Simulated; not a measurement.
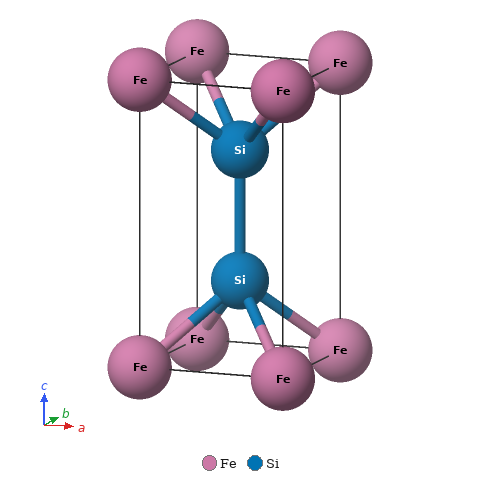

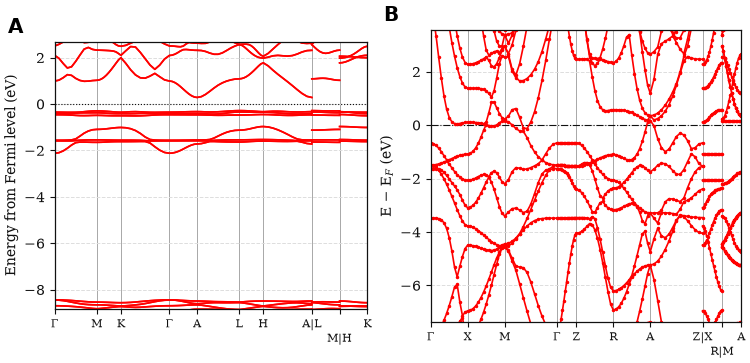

The first picture shows a structure, the second two computed band structures of different materials (energies from the Fermi level, put mid-gap where there is a gap). The structure was calculated with DFT PBE, scalar-relativistic, plane waves, PAW, no spin polarisation.

Q: Which plot belongs to the structure shown?

A: B. The structure is FeSi₂, space group P4/mmm (No. 123), 3 atoms in the cell, and the calculation gives a metal. The other plot: A is Cs₂Pt, space group P-3m1, 3 atoms in the cell (PBE+SOC, gap 0.6 eV).

Of two timed runs behind this (inputs of 3 atoms), the shorter needed 65 s of wall time and the longer 2.2 min, on one thread of Intel Xeon Platinum 8259CL (Skylake/Cascade Lake). The hosts were shared, and the program was a development build.
